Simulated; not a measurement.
**HfO$_{2}$: a changed input and its effect**

System: HfO$_{2}$ (P2₁2₁2, 12 atoms in the cell).
Method of run A: Kohn-Sham DFT of a periodic cell, PBE, built-in PAW, no spin polarisation.

The structure derives from a Materials Project entry. Text and figures count atoms from 1; the logs count them from 0 in places.

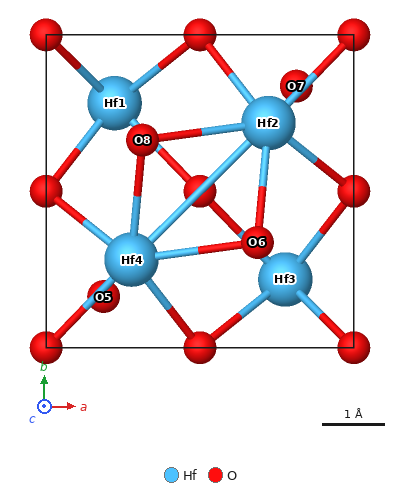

The structure as given in the input (ball-and-stick view of the cell of the calculation, along the c axis; atoms are numbered from 1 in the order of the input).

### The input, run A
```yaml
crystal:
  lattice:
    - [4.9766103121, 0.0, 0.0]
    - [0.0, 5.0594324074, 0.0]
    - [0.0, 0.0, 4.7910416829]
  atoms:
    - { symbol: Hf, position: [0.22259082, 0.78179958, 0.27206794] }
    - { symbol: Hf, position: [0.72259082, 0.71820042, 0.72793206] }
    - { symbol: Hf, position: [0.77740918, 0.21820042, 0.27206794] }
    - { symbol: Hf, position: [0.27740918, 0.28179958, 0.72793206] }
    - { symbol: O, position: [0.18681532, 0.16364878, 0.10453462] }
    - { symbol: O, position: [0.68681532, 0.33635122, 0.89546538] }
    - { symbol: O, position: [0.81318468, 0.83635122, 0.10453462] }
    - { symbol: O, position: [0.31318468, 0.66364878, 0.89546538] }
    - { symbol: O, position: [0.0, 0.5, 0.48905445] }
    - { symbol: O, position: [0.5, 0.0, 0.51094555] }
    - { symbol: O, position: [0.0, 0.0, 0.57562499] }
    - { symbol: O, position: [0.5, 0.5, 0.42437501] }
hamiltonian:
  xc: pbe
  pseudopotentials: { kind: paw }
kpoints:
  mp_grid: { grid: [5, 5, 6] }
scf:
  occupations: { method: fermi_dirac, width: 0.05 }
output:
  forces: true
  stress: true
  eigenvalues: true
  write_density: true
  write_potential: true
  elf: true
  volumetric_format: npy
```

Command:
```bash
dft run input.yaml --threads 4 --pin off --max-ram 11264MiB --backend cpu --events-out ev --progress --plain --runs-dir out
```

Hardware: 4 threads of Arm Neoverse V1, 24 GiB of memory available, shared host.

### Output, shortened to warnings, some set-up lines, iterations and results (run A)
```
Basis set: ecut = 420 eV, 2365 PW (Γ), exchange–correlation on 72×72×72 points (8 copies of the dense FFT grid, shifted against one another)
Symmetry: 4 space group operations
k-points: 36 of 150 (time reversal used)
Initial density: superposition of atomic densities (neutral atoms: chi_scale 0, normalization atom), corrected by the library's trained network
[...]
SCF iter   1: F=—  HF=-67444.565045 eV  |F-HF|=—  |Δ(HF+E_count)|=         —  Δρ=3.91e-3  dr2=7.46e-3  ethr=1.77e-3  ⟨swp⟩=5.8  Hψ=10333  notcnv=0  defer=116
SCF iter   2: F=—  HF=-67444.563618 eV  |F-HF|=—  |Δ(HF+E_count)|=   1.43e-3  Δρ=2.01e-3  dr2=1.91e-3  ethr=4.91e-6  ⟨swp⟩=2.0  Hψ=5984  notcnv=0  defer=123
SCF iter   3: F=—  HF=-67444.564314 eV  |F-HF|=—  |Δ(HF+E_count)|=   6.96e-4  Δρ=6.54e-4  dr2=3.64e-4  ethr=1.26e-6  ⟨swp⟩=2.0  Hψ=5332  notcnv=0  defer=123
SCF iter   4: F=—  HF=-67444.564349 eV  |F-HF|=—  |Δ(HF+E_count)|=   3.44e-5  Δρ=1.68e-4  dr2=3.77e-5  ethr=2.39e-7  ⟨swp⟩=2.0  Hψ=5033  notcnv=0  defer=123
SCF iter   5: F=—  HF=-67444.564216 eV  |F-HF|=—  |Δ(HF+E_count)|=   1.32e-4  Δρ=8.23e-5  dr2=9.78e-6  ethr=2.48e-8  ⟨swp⟩=2.0  Hψ=5652  notcnv=0  defer=123
SCF iter   6: F=—  HF=-67444.564212 eV  |F-HF|=—  |Δ(HF+E_count)|=   3.83e-6  Δρ=3.64e-5  dr2=2.00e-6  ethr=6.43e-9  ⟨swp⟩=2.0  Hψ=5715  notcnv=0  defer=123
SCF iter   7: F=—  HF=-67444.564213 eV  |F-HF|=—  |Δ(HF+E_count)|=   2.63e-7  Δρ=1.53e-5  dr2=2.95e-7  ethr=1.32e-9  ⟨swp⟩=2.0  Hψ=5165  notcnv=0  defer=123
SCF iter   8: F=-67444.564213 eV  HF=-67444.564213 eV  |F-HF|=7.19e-9  |Δ(HF+E_count)|=   5.65e-8  Δρ=7.01e-6  dr2=4.35e-8  ethr=6.58e-11  ⟨swp⟩=14.0  Hψ=25645  notcnv=0
SCF 1 converged in 8 iterations: F = -67444.564213 eV  dr2 = 4.35e-8
SCF converged after 8 iterations
Free energy (F): -67444.564213 eV
Harris-Foulkes:  -67444.564213 eV  (|F-HF|=7.19e-9)
Internal energy: -67444.564213 eV  (E = F + TS)
E sigma→0 (E₀):  -67444.564213 eV
Fermi energy:    19.186327 eV
--- Per-component energies (eV) ---
  E_band       = 464.542442
  E_kinetic    = 3123.862817
  E_local      = -22224.864213  (includes V_loc(G=0)·N_el)
  E_nonlocal   = -4582.610997
  E_hartree    = 10290.712375
  E_xc         = -1800.935933
  E_vxc        = -1832.474222  (∫ρ·V_xc dr)
  E_paw        = -28982.001532  (= ΣΔE_a)
  E_vpaw       = 5399.185781  (= ΣTr[D̂ρ^β])
  E_aug_tail   = 0.020008  (compensation charges beyond the density's cutoff)
  E_ewald      = -23268.746737
  E_smearing   = -0.000000  (= −TS)
  E_closure    = 0.000000  (closes the sum)
  Σ components = -67444.564213   (vs F -67444.564213, Δ=0.00e0)
--- Forces (eV/Å), atoms counted from 1 ---
  atom   1  Hf     0.19556102    -0.20203392     0.10414062
  atom   2  Hf     0.19556102     0.20203392    -0.10414062
  atom   3  Hf    -0.19556102     0.20203392     0.10414062
  atom   4  Hf    -0.19556102    -0.20203392    -0.10414062
  atom   5  O      0.15324422     0.28591953     0.61028242
  atom   6  O      0.15324422    -0.28591953    -0.61028242
  atom   7  O     -0.15324422    -0.28591953     0.61028242
  atom   8  O     -0.15324422     0.28591953    -0.61028242
  atom   9  O     -0.00000000     0.00000000    -0.02182511
  atom  10  O     -0.00000000     0.00000000     0.02182511
  atom  11  O     -0.00000000    -0.00000000     0.57417034
  atom  12  O     -0.00000000     0.00000000    -0.57417034
  max |Σ_I F_I| component: 1.11e-16 eV/Å
--- Stress (GPa, compression-positive) ---
       27.417291       0.000000       0.000000
        0.000000      30.448998       0.000000
        0.000000       0.000000      32.180736
  P = ⅓ Tr σ = 30.0157 GPa (300.157 kbar)
```

The input of run B differs as follows (lines with − go, lines with + come):
```diff
-    - [4.9766103121, 0.0, 0.0]
-    - [0.0, 5.0594324074, 0.0]
-    - [0.0, 0.0, 4.7910416829]
+    - [5.1139648799, 0.0, 0.0]
+    - [0.0, 5.199072867, 0.0]
+    - [0.0, 0.0, 4.9232745519]
```

What does this change do to the results?

With the same functional and potentials, run B lies 87.6 meV per atom lower. The gap on the mesh goes from 4.02 to 3.80 eV. The pressure goes from 30.02 to 4.50 GPa. The largest force goes from 0.691 to 0.088 eV/Å. The volume per atom goes from 10.05 to 10.91 Å³. The cell is scaled evenly with the atoms at fixed fractional positions, so −ΔP/Δ ln V estimates the bulk modulus midway between the two volumes: about 310 GPa. The number of SCF iterations is the same. The plane waves at Γ go from 2365 to 2557.

### Output, shortened to warnings, some set-up lines, iterations and results (run B)
```
Basis set: ecut = 420 eV, 2557 PW (Γ), exchange–correlation on 72×72×72 points (8 copies of the dense FFT grid, shifted against one another)
Symmetry: 4 space group operations
k-points: 36 of 150 (time reversal used)
Initial density: superposition of atomic densities (neutral atoms: chi_scale 0, normalization atom), corrected by the library's trained network
[...]
SCF iter   1: F=—  HF=-67445.614819 eV  |F-HF|=—  |Δ(HF+E_count)|=         —  Δρ=3.87e-3  dr2=1.00e-2  ethr=1.77e-3  ⟨swp⟩=5.1  Hψ=10314  notcnv=0  defer=125
SCF iter   2: F=—  HF=-67445.614803 eV  |F-HF|=—  |Δ(HF+E_count)|=   1.62e-5  Δρ=1.88e-3  dr2=1.87e-3  ethr=6.60e-6  ⟨swp⟩=2.0  Hψ=5976  notcnv=0  defer=128
SCF iter   3: F=—  HF=-67445.615476 eV  |F-HF|=—  |Δ(HF+E_count)|=   6.73e-4  Δρ=7.64e-4  dr2=4.67e-4  ethr=1.23e-6  ⟨swp⟩=2.0  Hψ=5015  notcnv=0  defer=128
SCF iter   4: F=—  HF=-67445.615653 eV  |F-HF|=—  |Δ(HF+E_count)|=   1.78e-4  Δρ=1.71e-4  dr2=4.82e-5  ethr=3.07e-7  ⟨swp⟩=2.0  Hψ=5081  notcnv=0  defer=128
SCF iter   5: F=—  HF=-67445.615495 eV  |F-HF|=—  |Δ(HF+E_count)|=   1.58e-4  Δρ=1.03e-4  dr2=1.57e-5  ethr=3.17e-8  ⟨swp⟩=2.0  Hψ=5709  notcnv=0  defer=128
SCF iter   6: F=—  HF=-67445.615492 eV  |F-HF|=—  |Δ(HF+E_count)|=   3.58e-6  Δρ=3.80e-5  dr2=2.23e-6  ethr=1.03e-8  ⟨swp⟩=2.0  Hψ=5317  notcnv=0  defer=128
SCF iter   7: F=—  HF=-67445.615492 eV  |F-HF|=—  |Δ(HF+E_count)|=   6.64e-7  Δρ=1.81e-5  dr2=3.78e-7  ethr=1.46e-9  ⟨swp⟩=2.0  Hψ=5188  notcnv=0  defer=128
SCF iter   8: F=-67445.615492 eV  HF=-67445.615492 eV  |F-HF|=7.39e-9  |Δ(HF+E_count)|=   3.32e-9  Δρ=7.33e-6  dr2=5.70e-8  ethr=6.58e-11  ⟨swp⟩=13.3  Hψ=23735  notcnv=0
SCF 1 converged in 8 iterations: F = -67445.615492 eV  dr2 = 5.70e-8
SCF converged after 8 iterations
Free energy (F): -67445.615492 eV
Harris-Foulkes:  -67445.615492 eV  (|F-HF|=7.39e-9)
Internal energy: -67445.615492 eV  (E = F + TS)
E sigma→0 (E₀):  -67445.615492 eV
Fermi energy:    17.447501 eV
--- Per-component energies (eV) ---
  E_band       = 186.296671
  E_kinetic    = 3090.697085
  E_local      = -23167.691191  (includes V_loc(G=0)·N_el)
  E_nonlocal   = -4587.791659
  E_hartree    = 10628.649552
  E_xc         = -1792.085158
  E_vxc        = -1820.602810  (∫ρ·V_xc dr)
  E_paw        = -28973.636143  (= ΣΔE_a)
  E_vpaw       = 5414.369647  (= ΣTr[D̂ρ^β])
  E_aug_tail   = 0.019928  (compensation charges beyond the density's cutoff)
  E_ewald      = -22643.777906
  E_smearing   = -0.000000  (= −TS)
  E_closure    = -0.000000  (closes the sum)
  Σ components = -67445.615492   (vs F -67445.615492, Δ=0.00e0)
--- Forces (eV/Å), atoms counted from 1 ---
  atom   1  Hf     0.03053261    -0.02442648    -0.07926772
  atom   2  Hf     0.03053261     0.02442648     0.07926772
  atom   3  Hf    -0.03053261     0.02442648    -0.07926772
  atom   4  Hf    -0.03053261    -0.02442648     0.07926772
  atom   5  O      0.01551835     0.02190913     0.02969125
  atom   6  O      0.01551835    -0.02190913    -0.02969125
  atom   7  O     -0.01551835    -0.02190913     0.02969125
  atom   8  O     -0.01551835     0.02190913    -0.02969125
  atom   9  O     -0.00000000     0.00000000     0.00075832
  atom  10  O     -0.00000000     0.00000000    -0.00075832
  atom  11  O      0.00000000    -0.00000000     0.05881512
  atom  12  O      0.00000000     0.00000000    -0.05881512
  max |Σ_I F_I| component: 2.08e-17 eV/Å
--- Stress (GPa, compression-positive) ---
        4.488437       0.000000       0.000000
        0.000000       4.578414       0.000000
        0.000000       0.000000       4.446626
  P = ⅓ Tr σ = 4.5045 GPa (45.045 kbar)
```

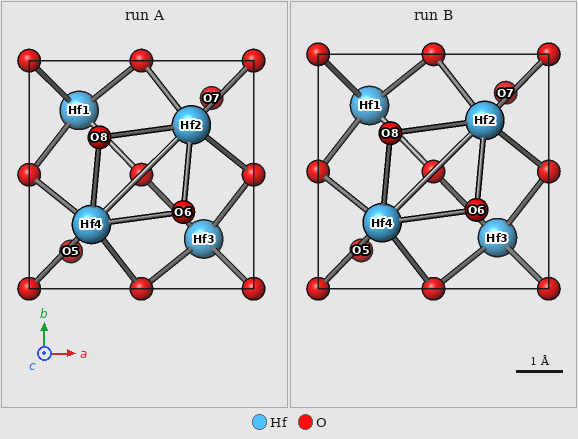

The two input geometries at one scale (ball-and-stick view of the cell of the calculation, along the c axis). No atom moves by more than 0.005 Å relative to the cell. Cell: a 4.977 → 5.114 Å (+2.8 %), b 5.059 → 5.199 Å (+2.8 %), c 4.791 → 4.923 Å (+2.8 %). Volume +8.5 %. Among the contacts that change: Hf–Hf 3.128 → 3.214 Å, Hf–O 2.207 → 2.268 Å, Hf–O 2.136 → 2.195 Å, Hf–O 2.115 → 2.173 Å.

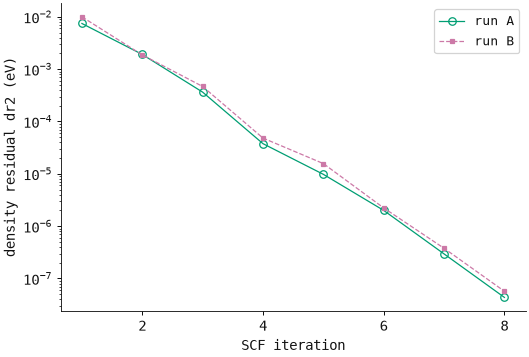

Convergence of the two runs: density residual dr2 against the SCF iteration. Run A takes 8 iterations in all, and run B takes 8.

### The two runs side by side

```csv
quantity,run A,run B
outcome,converged,converged
free energy per atom (eV),−5620.3804,−5620.4680
gap on the mesh (eV),4.02,3.80
pressure (GPa),30.02,4.50
volume per atom (Å³),10.05,10.91
largest force (eV/Å),0.691,0.088
SCF iterations,8,8
irreducible k-points,36,36
plane waves at Γ,2365,2557
wall time (shared host),19 s,20 s
```

For both runs: Spin–orbit coupling is left out, which matters for Hf. For run A: The cell is under a pressure of 30 GPa at this level, so it is not at its volume of zero pressure.
